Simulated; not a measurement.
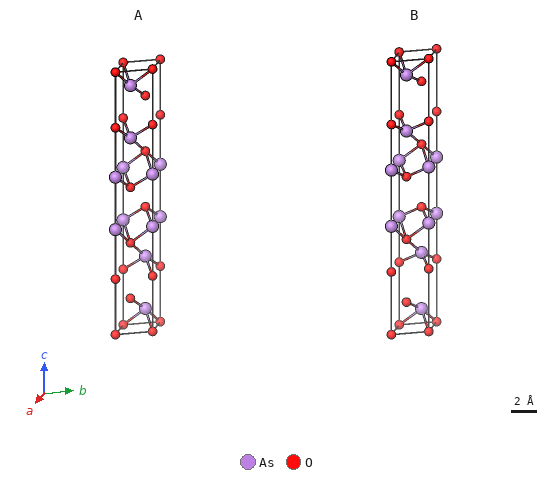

Two geometries of crystalline As₂O₃ (a generated structure, set up in R-3m) (coarse preliminary run), drawn at one scale. One is the start of a relaxation, the other its converged end. A ball-and-stick model of the conventional cell (3 times the calculation's cell), seen slightly off an axis. Lengths and directions refer to the drawn axes.

All numbers below come from DFT PBEsol, scalar-relativistic, plane waves, PAW. Set-up: plane-wave cutoff 420 eV; k-point mesh 6 × 6 × 6; occupations gaussian; smearing width 0.1 eV; no spin polarisation; cell and atoms relaxed; force threshold 0.05 eV/Å; at most 60 steps.

Which one is relaxed?

Structure B is the relaxed one. Case: Bi → As, Se → O on all its sites, cell and atoms relaxed. The largest moves relative to the cell, 0.42 Å, are those of O atoms. Largest moves by element: O 0.42 Å, As 0.07 Å. The drawn cell changes as follows: a = b 3.170 → 3.190 Å (+0.6 %), c 21.956 → 22.832 Å (+4.0 %); the volume changes by +5.3 %. Some distances before and after: As–O 2.190 → 2.053 Å. Bond angles that change, for instance: O–As–O 92.7° → 101.9°, As–O–As 92.7° → 101.9°. The space group stays R-3m (No. 166). The energy falls by 0.815 eV per cell of the calculation in 5 accepted moves (7 points after the start). Largest force component: 2.8 eV/Å at the start, 0.0093 eV/Å at the end. Pressure: −9.96 GPa at the start and 0.14 GPa at the end. The SCF was repeated twice at an unchanged geometry on a basis and grid sized afresh for the cell, which shifted the energy by 13.6 meV per cell of the calculation at most. Cost: 21 s on 1 thread of Intel(R) Xeon(R) Platinum 8488C (Sapphire Rapids), with other jobs on the host, peak memory 0.44 GiB.

Limits of the set-up: without a dispersion correction the spacing of layers or molecules that only dispersion holds together is unreliable.
